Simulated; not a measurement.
## Geometry relaxation, with input and output: TiAl3

- system: TiAl3 (Pm-3m, 4 atoms in the cell)
- method: DFT PBEsol, scalar-relativistic, plane waves, PAW, no spin polarisation

The structure derives from a Materials Project entry. It belongs to a series of runs on one base structure; here: relaxed at 1 GPa. Figures and captions count atoms from 1; the log counts them from 0 in places.

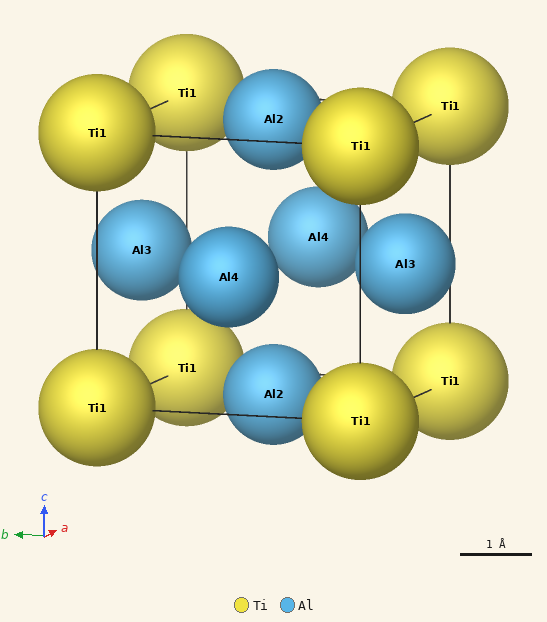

The structure as given in the input (spheres-only view of the cell of the calculation, seen at an oblique angle; atoms are numbered from 1 in the order of the input). An atom can appear more than once, as a periodic image.

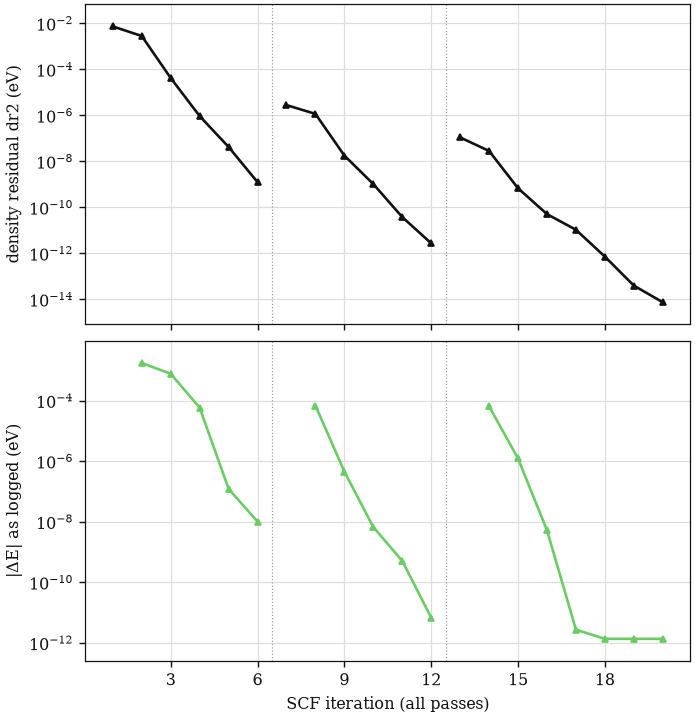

Convergence of the self-consistent field: density residual dr2 and size of the energy change against the SCF iteration. The dotted lines part the SCF passes of the relaxation: geometry steps, rejected trials and re-solves on a re-selected basis. The passes take 6, 6 and 8 iterations.

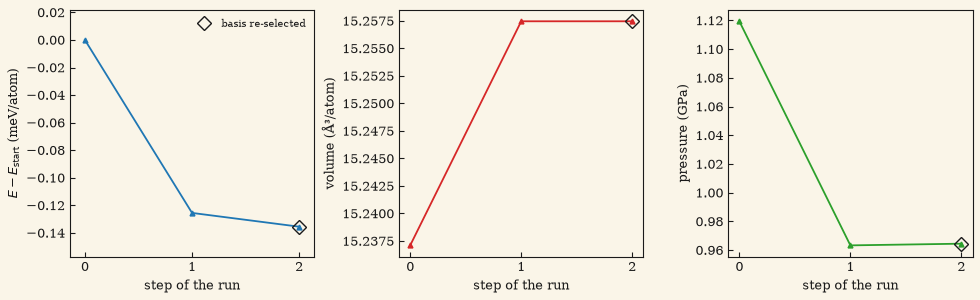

Progress of the relaxation, step by step (the first geometry is step 0 here and step 1 in the log). No atom moves by more than 0.005 Å relative to the cell. Over 1 geometry step the energy falls by 0.1 meV per atom. All forces vanish by symmetry, so only the cell relaxes. Pressure: 1.12 GPa at the start and 0.96 GPa at the end. A last SCF at the same geometry on a re-selected plane-wave basis shifts the energy by next to nothing (0.0 meV per atom).

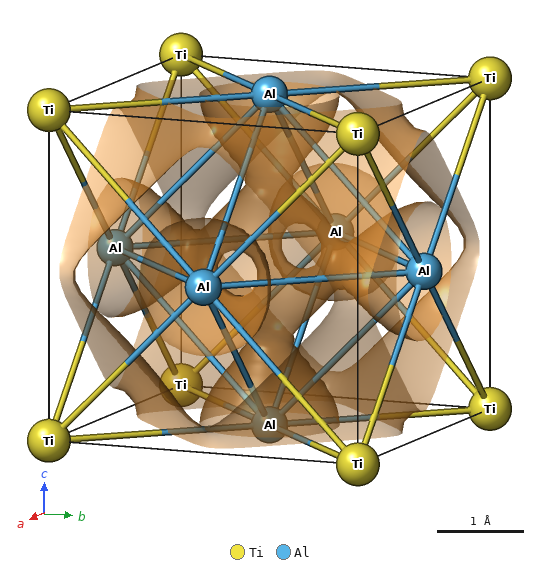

Isosurface of the ELF at 0.45 (orange), seen slightly off an axis. Only the valence region is drawn (cores and ρ < 0.01 e/Å³ removed). Sticks mark near contacts. The outline is the cell set on symmetry axes. Values along some short contacts: Ti–Al (2.78 Å): the ELF is about 0.35 at the midpoint, which marks metallic bonding. Al–Al (2.78 Å): the ELF peaks at about 0.65 between the atoms. The fields are those of the smooth PAW valence density.

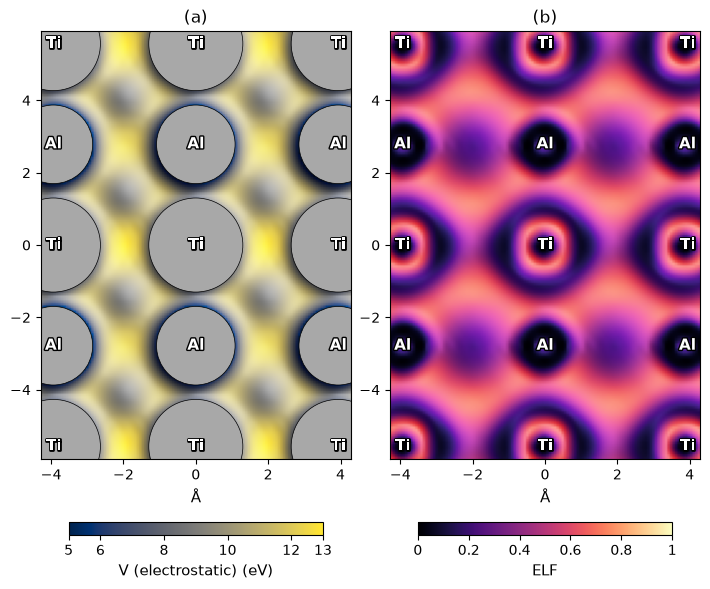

(a) electrostatic potential energy of an electron; (b) electron localisation function on the (110) plane of the conventional cell. Grey discs, where drawn, cover atomic cores. Atoms in the plane: Ti and Al. Ti–Al (2.78 Å): the ELF is about 0.35 at the midpoint, which marks metallic bonding. The strong features right at Ti lie inside the PAW spheres (semicore, d or f shells) and say nothing about bonding. Outside the cores the potential energy rises away from the atoms and is highest about 2.0 Å from the nearest atoms; outside the discs it spans about 8 eV, and its zero is arbitrary.

These pictures come from the run below.

**Input file**
```yaml
crystal:
  lattice:
    - [3.9353869818, 0.0, 0.0]
    - [0.0, 3.9353869818, 0.0]
    - [0.0, 0.0, 3.9353869818]
  atoms:
    - { symbol: Ti, position: [0.0, 0.0, 0.0] }
    - { symbol: Al, position: [0.5, 0.5, 0.0] }
    - { symbol: Al, position: [0.5, 0.0, 0.5] }
    - { symbol: Al, position: [0.0, 0.5, 0.5] }
basis:
  ecutwfc: 420
kpoints:
  mp_grid: { grid: [10, 10, 10] }
hamiltonian:
  xc: pbesol
scf:
  occupations: { method: gaussian, width: 0.1 }
output:
  forces: true
  stress: true
  eigenvalues: true
  write_density: true
  write_potential: true
  elf: true
  volumetric_format: npy
relax:
  adjacent_minimum: "off"
  f_tol: 0.008
  max_steps: 50
  cell: { stress_tol: 0.08, p_target: 1.0 }
```

Run as:
```bash
dft run input.yaml --threads 1 --pin off --max-ram 2560MiB --backend cpu --events-out ev --progress --plain --runs-dir out
```

**What the program printed**
```
Engine: dft, aarch64-unknown-linux-gnu
Pseudopotentials: kind: paw
Pseudopotential: Ti, paw, valence charge 12, recommended cutoff 420 eV (normal), Ti.paw
Pseudopotential: Al, paw, valence charge 3, recommended cutoff 420 eV (normal), Al.paw
Functional definition: PBEsol
  exchange = pbesol_x
  correlation = pbesol_c
Crystal: 4 atoms, lattice volume = 60.948 Å³
Basis set: ecut = 420 eV, 1213 PW (Γ), exchange–correlation on 54×54×54 points (8 copies of the dense FFT grid, shifted against one another)
Bands: 15, of which v1, the nominal top of the filled ones, is band 11 counted from 1 (10 counted from 0)
Symmetry: 48 space group operations
Space group: Pm-3m (ITA 221), of the structure as read, at distance tolerance 3.9e-5 Å
k-points: 56 of 1000
Non-local potential: Ti, projectors of the file, l = 0: 3, l = 1: 2, l = 2: 3, l = 3: 1
Non-local potential: Al, projectors of the file, l = 0: 2, l = 1: 2, l = 2: 1
PAW form: soft (Blöchl's): semilocal exchange-correlation on the pseudo side does not see the compensation charge
PAW frozen core: Ti, regenerated for the run's functional, and the local potential with it (the file was generated under x = pbe(κ = 0.804, μ = 0.2195149727645171), c = pbe(β = 0.06672455060314922))
PAW frozen core: Al, regenerated for the run's functional, and the local potential with it (the file was generated under x = pbe(κ = 0.804, μ = 0.2195149727645171), c = pbe(β = 0.06672455060314922))
PAW one-centre angular grid: Ti, 590 points (default); XC on 64 Gauss nodes
PAW one-centre angular grid: Al, 110 points (default); XC on 64 Gauss nodes
Initial density: superposition of atomic densities (neutral atoms: chi_scale 0, normalization atom), corrected by the library's trained network
Initial wavefunctions: pseudopotential atomic-orbital guess
Functional: x = pbesol(κ = 0.804, μ = 0.12345679012345678), c = pbesol(β = 0.046)
SCF iter   1: F=—  HF=-4049.056873 eV  |F-HF|=—  |Δ(HF+E_count)|=         —  Δρ=3.13e-3  dr2=7.38e-3  ethr=1.77e-3  ⟨swp⟩=5.4  Hψ=4795  notcnv=0
preconditioner: auto → Kerker (q_TF=auto, 2.284 Å⁻¹)  [metal: Δε(μ)=0.026 eV  Ē_g=5.600 eV  σ=0.100 eV  W_gap=0.14  n_scr=18 (ndim 8)  ℏωp=17.1 eV  f_vac=0.000  D(μ)=2.14/eV (n_scr^D=18)]
SCF iter   2: F=—  HF=-4049.055128 eV  |F-HF|=—  |Δ(HF+E_count)|=   1.75e-3  Δρ=1.74e-3  dr2=2.83e-3  ethr=3.51e-5  ⟨swp⟩=1.0  Hψ=1288  notcnv=0
SCF iter   3: F=—  HF=-4049.054357 eV  |F-HF|=—  |Δ(HF+E_count)|=   7.71e-4  Δρ=1.96e-4  dr2=4.21e-5  ethr=1.35e-5  ⟨swp⟩=2.7  Hψ=1419  notcnv=0
SCF iter   4: F=—  HF=-4049.054416 eV  |F-HF|=—  |Δ(HF+E_count)|=   5.87e-5  Δρ=4.44e-5  dr2=9.31e-7  ethr=2.01e-7  ⟨swp⟩=2.2  Hψ=1163  notcnv=0
iter 5 did not close the SCF: its close was put off for the readings that it lacked (scf_convergence_deferred on its scf_iter line)
SCF iter   5: F=-4049.054415 eV  HF=-4049.054415 eV  |F-HF|=2.07e-8  |Δ(HF+E_count)|=   1.22e-7  Δρ=7.29e-6  dr2=4.23e-8  ethr=4.43e-9  ⟨swp⟩=2.3  Hψ=1123  notcnv=0
SCF iter   6: F=-4049.054415 eV  HF=-4049.054415 eV  |F-HF|=5.67e-10  |Δ(HF+E_count)|=   1.01e-8  Δρ=1.38e-6  dr2=1.25e-9  ethr=2.01e-10  ⟨swp⟩=4.9  Hψ=4217  notcnv=0
SCF 1 converged in 6 iterations: F = -4049.054415 eV  dr2 = 1.25e-9
  greatest PAW one-centre occupation: 0.999 electrons in one spin orbital (limit 2), on the Ti atom at site 0 (counted from 0), in its partial waves of l = 0
relax step   1: F+E_penalty+E_count = -4049.05441546 eV  Δ(F+E_penalty+E_count) = +0.000e0 eV  max|allowed force component| = 1.055e-29 eV/Å  Δτ_max = 0.0000 Å  P = +1.119 GPa  Ω = 60.948 Å³  (6 SCF iters, dr2 threshold 1.00e-7 eV, accepted)
Crystal: 4 atoms, lattice volume = 61.030 Å³
Initial density: handed on by an earlier stage of this run
Initial wavefunctions: those handed on with the density
iter 1 solved again at ethr=1.54e-8 eV; its pass at ethr=3.10e-3 eV (dr2=3.23e-6 eV) is discarded
SCF iter   1: F=—  HF=-4049.054848 eV  |F-HF|=—  |Δ(HF+E_count)|=         —  Δρ=4.85e-5  dr2=2.80e-6  ethr=1.54e-8  ⟨swp⟩=2.0  Hψ=5187  notcnv=0
preconditioner: auto → Kerker (q_TF=auto, 2.284 Å⁻¹)  [metal: Δε(μ)=0.045 eV  Ē_g=5.596 eV  σ=0.100 eV  W_gap=0.25  n_scr=18 (ndim 8)  ℏωp=17.1 eV  f_vac=0.000  D(μ)=2.15/eV (n_scr^D=18)]
SCF iter   2: F=—  HF=-4049.054917 eV  |F-HF|=—  |Δ(HF+E_count)|=   6.90e-5  Δρ=3.06e-5  dr2=1.16e-6  ethr=1.33e-8  ⟨swp⟩=1.0  Hψ=845  notcnv=0
iter 3 did not close the SCF: its close was put off for the readings that it lacked (scf_convergence_deferred on its scf_iter line)
SCF iter   3: F=-4049.054917 eV  HF=-4049.054917 eV  |F-HF|=1.00e-8  |Δ(HF+E_count)|=   4.54e-7  Δρ=5.23e-6  dr2=1.79e-8  ethr=5.51e-9  ⟨swp⟩=2.3  Hψ=1159  notcnv=0
iter 4 did not close the SCF: its close was put off for the readings that it lacked (scf_convergence_deferred on its scf_iter line)
SCF iter   4: F=-4049.054917 eV  HF=-4049.054917 eV  |F-HF|=6.26e-10  |Δ(HF+E_count)|=   6.66e-9  Δρ=1.27e-6  dr2=1.03e-9  ethr=8.54e-11  ⟨swp⟩=2.4  Hψ=1300  notcnv=0
iter 5 did not close the SCF: its close was put off for the readings that it lacked (scf_convergence_deferred on its scf_iter line)
SCF iter   5: F=-4049.054917 eV  HF=-4049.054917 eV  |F-HF|=3.14e-11  |Δ(HF+E_count)|=  5.09e-10  Δρ=2.22e-7  dr2=3.78e-11  ethr=4.93e-12  ⟨swp⟩=2.8  Hψ=1224  notcnv=0
SCF iter   6: F=-4049.054917 eV  HF=-4049.054917 eV  |F-HF|=3.18e-12  |Δ(HF+E_count)|=  6.82e-12  Δρ=7.10e-8  dr2=2.73e-12  ethr=1.00e-12  ⟨swp⟩=3.3  Hψ=3135  notcnv=0
SCF 2 converged in 6 iterations: F = -4049.054917 eV  dr2 = 2.73e-12
relax step   2: F+E_penalty+E_count = -4049.05491686 eV  Δ(F+E_penalty+E_count) = -5.014e-4 eV  max|allowed force component| = 8.834e-32 eV/Å  Δτ_max = 0.0000 Å  P = +0.963 GPa  Ω = 61.030 Å³  energy of the carried Pulay correction = -2.797e-5 eV  (6 SCF iters, accepted)
Initial wavefunctions: pseudopotential atomic-orbital guess (no wavefunctions were taken with the density)
iter 1 solved again at ethr=5.19e-8 eV; its pass at ethr=3.10e-3 eV (dr2=1.09e-5 eV) is discarded
SCF iter   1: F=—  HF=-4049.054894 eV  |F-HF|=—  |Δ(HF+E_count)|=         —  Δρ=9.16e-5  dr2=1.10e-7  ethr=5.19e-8  ⟨swp⟩=2.8  Hψ=6906  notcnv=0
SCF iter   2: F=—  HF=-4049.054959 eV  |F-HF|=—  |Δ(HF+E_count)|=   6.50e-5  Δρ=4.63e-5  dr2=2.83e-8  ethr=5.24e-10  ⟨swp⟩=2.0  Hψ=1207  notcnv=0
SCF iter   3: F=—  HF=-4049.054957 eV  |F-HF|=—  |Δ(HF+E_count)|=   1.23e-6  Δρ=3.14e-6  dr2=6.77e-10  ethr=1.35e-10  ⟨swp⟩=1.0  Hψ=840  notcnv=0
iter 4 did not close the SCF: its close was put off for the readings that it lacked (scf_convergence_deferred on its scf_iter line)
SCF iter   4: F=-4049.054957 eV  HF=-4049.054957 eV  |F-HF|=2.00e-11  |Δ(HF+E_count)|=   5.25e-9  Δρ=3.18e-7  dr2=5.09e-11  ethr=3.22e-12  ⟨swp⟩=2.1  Hψ=1050  notcnv=0
iter 5 did not close the SCF: its close was put off for the readings that it lacked (scf_convergence_deferred on its scf_iter line)
SCF iter   5: F=-4049.054957 eV  HF=-4049.054957 eV  |F-HF|=3.64e-12  |Δ(HF+E_count)|=  2.73e-12  Δρ=1.39e-7  dr2=1.06e-11  ethr=1.00e-12  ⟨swp⟩=1.0  Hψ=840  notcnv=0
iter 6 did not close the SCF: its close was put off for the readings that it lacked (scf_convergence_deferred on its scf_iter line)
SCF iter   6: F=-4049.054957 eV  HF=-4049.054957 eV  |F-HF|=9.09e-13  |Δ(HF+E_count)|=  1.36e-12  Δρ=3.45e-8  dr2=7.19e-13  ethr=1.00e-12  ⟨swp⟩=1.0  Hψ=840  notcnv=0
iter 7 did not close the SCF: its close was put off for the readings that it lacked (scf_convergence_deferred on its scf_iter line)
SCF iter   7: F=-4049.054957 eV  HF=-4049.054957 eV  |F-HF|=9.09e-13  |Δ(HF+E_count)|=  1.36e-12  Δρ=7.19e-9  dr2=3.96e-14  ethr=1.00e-12  ⟨swp⟩=1.0  Hψ=840  notcnv=0
SCF iter   8: F=-4049.054957 eV  HF=-4049.054957 eV  |F-HF|=4.55e-13  |Δ(HF+E_count)|=  1.36e-12  Δρ=3.19e-9  dr2=7.48e-15  ethr=1.00e-12  ⟨swp⟩=2.0  Hψ=2324  notcnv=0
SCF 3 converged in 8 iterations: F = -4049.054957 eV  dr2 = 7.48e-15
relax step   3: F+E_penalty+E_count = -4049.05495736 eV  Δ(F+E_penalty+E_count) = -4.050e-5 eV  max|allowed force component| = 9.861e-32 eV/Å  Δτ_max = 0.0000 Å  P = +0.964 GPa  Ω = 61.030 Å³  stress off target by 3.55e-2 GPa  SCF on the basis re-selected at this cell (its energy is not comparable with the rows above)  (8 SCF iters)
basis re-selected at this cell: Δ(F+E_penalty+E_count) = -4.050e-5 eV, ΔP = +0.001 GPa vs the last step (what re-selecting the basis moved, of the pressure what is left beyond the Pulay correction that the steps carried, after the strain that the cell walked since its last selection, with what the two solves' SCF thresholds leave and, on support functions, any second-order correction that the steps lacked; it is no measure of the basis error at this ecutwfc). This SCF's stress stands 3.55e-2 GPa from its target on what of the cell is left free (relax.cell.stress_tol is 8.00e-2 GPa) and its largest allowed force component is 9.86e-32 eV/Å (relax.f_tol is 8.00e-3 eV/Å): within both
SCF converged after 8 iterations
Free energy (F): -4049.054957 eV
Harris-Foulkes:  -4049.054957 eV  (|F-HF|=4.55e-13)
Internal energy: -4049.044214 eV  (E = F + TS)
E sigma→0 (E₀):  -4049.049586 eV
Entropy (-TS):   -0.010743 eV (-2.686 meV/atom)
Fermi energy:    10.597844 eV
--- Per-component energies (eV) ---
  E_band       = -143.156657
  E_kinetic    = 346.825702
  E_local      = -1179.024757  (includes V_loc(G=0)·N_el)
  E_nonlocal   = 42.266648
  E_hartree    = 521.090849
  E_xc         = -217.252238
  E_vxc        = -212.030109  (∫ρ·V_xc dr)
  E_paw        = -2388.287037  (= ΣΔE_a)
  E_vpaw       = -183.375943  (= ΣTr[D̂ρ^β])
  E_aug_tail   = 0.000106  (compensation charges beyond the density's cutoff)
  E_ewald      = -1174.860289
  E_core_change = 0.196801  (= ΣΔE_core)
  E_smearing   = -0.010743  (= −TS)
  E_closure    = 0.000000  (closes the sum)
  Σ components = -4049.054957   (vs F -4049.054957, Δ=0.00e0)
--- Forces (eV/Å), atoms counted from 1 ---
  atom   1  Ti     0.00000000     0.00000000     0.00000000
  atom   2  Al     0.00000000    -0.00000000     0.00000000
  atom   3  Al     0.00000000     0.00000000     0.00000000
  atom   4  Al     0.00000000     0.00000000     0.00000000
  max |Σ_I F_I| component: 3.94e-31 eV/Å
--- Stress (GPa, compression-positive) ---
        0.964489       0.000000       0.000000
        0.000000       0.964489       0.000000
       -0.000000       0.000000       0.964489
  P = ⅓ Tr σ = 0.9645 GPa (9.645 kbar)
--- Band table (eV; the first three rows and the last of 56) ---
  k-point 0: bands = ["-46.0924", "-22.5097", "-22.5097", "-22.5097", "-0.3318", "7.4297", "7.4297", "8.3957", "8.3957", "8.3957", "10.7233", "10.7233", "10.7233", "11.2508", "14.7782"]
  k-point 1: bands = ["-46.0923", "-22.5118", "-22.5096", "-22.5096", "-0.2334", "6.6983", "7.4947", "8.3875", "8.3875", "8.7852", "10.7461", "10.7486", "10.7486", "11.6813", "14.4384"]
  k-point 2: bands = ["-46.0921", "-22.5174", "-22.5092", "-22.5092", "0.0592", "5.4984", "7.6795", "8.3626", "8.3626", "9.3156", "10.8075", "10.8383", "10.8383", "12.4253", "13.6866"]
  k-point 55: bands = ["-46.0899", "-22.5263", "-22.5263", "-22.5263", "5.3811", "5.3811", "5.3811", "5.5307", "7.0429", "7.0429", "7.0429", "10.7633", "11.7970", "11.7970", "13.4357"]
--- Relaxed structure (2 steps of the walk, 2 accepted, 1 SCFs on fresh bases) ---
  F+E_penalty+E_count = -4049.05495736 eV   max|allowed force component| = 9.861e-32 eV/Å   (the final SCF, on the basis selected at the relaxed cell)
  cell:  # Å, volume = 61.0299 Å³
    - [3.937139313388451, 2.0061770254033706e-36, 0.0]
    - [3.41050094318573e-35, 3.937139313388451, 0.0]
    - [0.0, 0.0, 3.937139313388451]
  atoms:
    - { symbol: Ti, position: [5.607567281564635e-36, -3.058673062671619e-36, -1.0195576875572064e-36] }
    - { symbol: Al, position: [0.5, 0.5, 3.058673062671619e-36] }
    - { symbol: Al, position: [0.5, 3.0586730626716186e-36, 0.5] }
    - { symbol: Al, position: [-2.548894218893015e-36, 0.5, 0.5] }
```

**Trajectory as extended XYZ (Å, eV, eV/Å), 3 frames, from step=1 to step=3**
```
4
Lattice="3.9354 0.0000 0.0000 0.0000 3.9354 0.0000 0.0000 0.0000 3.9354" Properties=species:S:1:pos:R:3:forces:R:3 step=1 energy=-4049.05442 pressure_GPa=1.12
Ti    0.0000    0.0000    0.0000    0.0000   0.0000   0.0000
Al    1.9677    1.9677    0.0000    0.0000   0.0000   0.0000
Al    1.9677    0.0000    1.9677    0.0000   0.0000   0.0000
Al    0.0000    1.9677    1.9677    0.0000   0.0000   0.0000
4
Lattice="3.9371 0.0000 0.0000 0.0000 3.9371 0.0000 0.0000 0.0000 3.9371" Properties=species:S:1:pos:R:3:forces:R:3 step=2 energy=-4049.05492 pressure_GPa=0.96
Ti    0.0000    0.0000    0.0000    0.0000   0.0000   0.0000
Al    1.9686    1.9686    0.0000    0.0000   0.0000   0.0000
Al    1.9686    0.0000    1.9686    0.0000   0.0000   0.0000
Al    0.0000    1.9686    1.9686    0.0000   0.0000   0.0000
4
Lattice="3.9371 0.0000 0.0000 0.0000 3.9371 0.0000 0.0000 0.0000 3.9371" Properties=species:S:1:pos:R:3:forces:R:3 step=3 energy=-4049.05496 pressure_GPa=0.96
Ti    0.0000    0.0000    0.0000    0.0000   0.0000   0.0000
Al    1.9686    1.9686    0.0000    0.0000   0.0000   0.0000
Al    1.9686    0.0000    1.9686    0.0000   0.0000   0.0000
Al    0.0000    1.9686    1.9686    0.0000   0.0000   0.0000
```

**Results in brief**

- outcome: converged
- space group (tolerance 0.01 Å): Pm-3m (221)
- electrons treated: 21
- free energy: −4049.0550 eV
- Fermi energy: 10.598 eV
- gap on the k-point mesh: none (metallic)
- pressure: 0.96 GPa
- final volume: 61.03 Å³
- largest force (length of the vector) at the end: under 0.001 eV/Å
- final cell: a = 3.937 Å, b = 3.937 Å, c = 3.937 Å, α = 90.00°, β = 90.00°, γ = 90.00°
- hardware: 1 thread of Arm Neoverse V2, 24 GiB of memory available, shared host
- wall time: 11 s
- peak memory: 0.35 GiB
